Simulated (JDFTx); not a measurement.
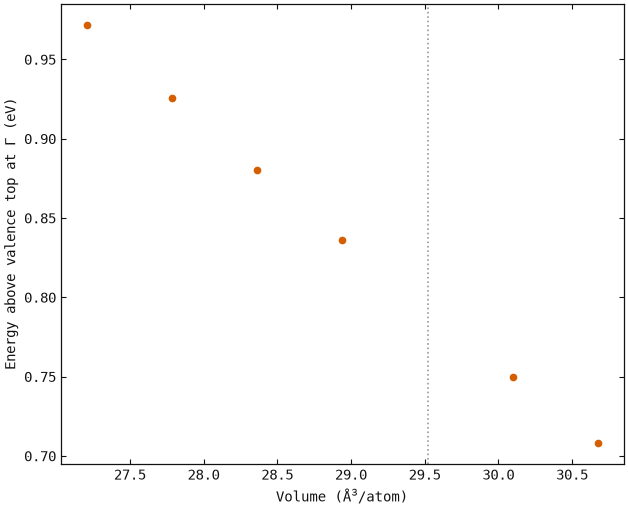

Lowest conduction level at Γ, counted from the valence-band top at Γ. One run is left out (dotted line).

System: zincblende CdSe, space group F-43m (No. 216), 2 atoms in the primitive cell. The cell is scaled uniformly. JDFTx 1.7.0 (patched build); r2SCAN, SG15-PBE-1.2 with smoothed tails, no spin polarisation, no spin-orbit coupling, 5×5×5 k mesh, 1088 eV cutoff, Fermi-Dirac smearing of 0.05 eV.

| volume | Γ (eV) |
| --- | --- |
| 27.21 Å³/atom | 0.97 |
| 27.78 Å³/atom | 0.93 |
| 28.36 Å³/atom | 0.88 |
| 28.94 Å³/atom | 0.84 |
| 30.10 Å³/atom | 0.75 |
| 30.68 Å³/atom | 0.71 |

Estimate the values at 29.52 Å³/atom.

Answer. A fit through the other points against the logarithm of the volume gives 0.79 eV at Γ (a straight line). The run itself gives 0.79 eV, within 0.01 eV of the estimate.

What is the deformation potential dE/d ln V?

Answer. A straight line against ln V has a slope of −2.2 eV at Γ.

The k mesh is coarse. The potentials were made for another functional. Spin-orbit coupling is left out, which matters for Se. LDA, GGA and most meta-GGA functionals understate gaps. The usual form of CdSe is wurtzite, though both occur.

Run times: 7 timed runs behind this (r2SCAN equation of state; inputs of 2 atoms) took 5.8 to 8.4 min of wall time each (median 6.3 min), on one thread of Intel Xeon Platinum 8259CL (Skylake/Cascade Lake). Launch command: `jdftx -c 1 -i CdSe.in -o CdSe.out`. The hosts were shared, so the times are rough.
